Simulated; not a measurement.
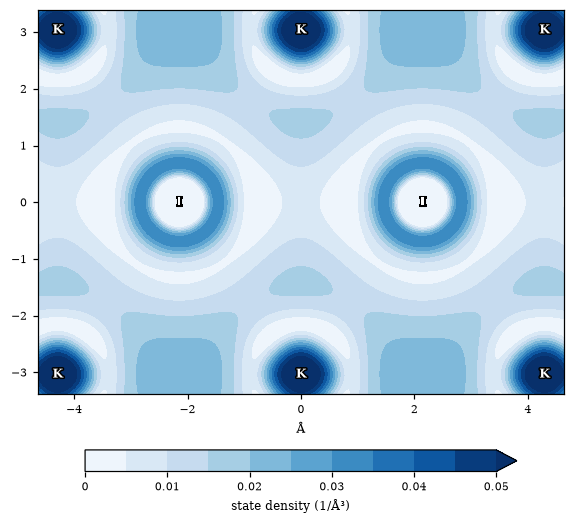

The picture shows: KI. Density of the Kohn–Sham states from +3.3 to +3.9 eV about the valence-band maximum (the bottom of the conduction band), scaled to one electron a cell: a map on the (110) plane of the conventional cell.

Space group Pm-3m. Spin-orbit coupling, left out here, splits and shifts the levels of such heavy elements, by tenths of an eV up to several eV. The cell comes from a database of computed structures, not from a measurement.

Theory: DFT PBE, scalar-relativistic, plane waves, PAW.

In a PAW calculation such maps are meaningful between the atoms, not at the nuclei.

```
K I
1.0
     4.29120    0.00000    0.00000
     0.00000    4.29120    0.00000
     0.00000    0.00000    4.29120
K I
1 1
Direct
  0.00000 0.00000 0.00000
  0.50000 0.50000 0.50000
```

Which atoms and orbitals make up these states?

Projected on a minimal set of atomic orbitals (Löwdin), they are K 4s (80 %) and I 5s (15 %). In space (atomic cells sized by Bader volumes) the density divides as I about 65 % and K about 35 %. The two measures disagree here: the projection uses a minimal set of atomic orbitals, while the spatial cells share out diffuse density by volume.

The run took 3.1 s on 1 thread of Arm Neoverse V2 (shared host), peak memory 0.34 GiB.
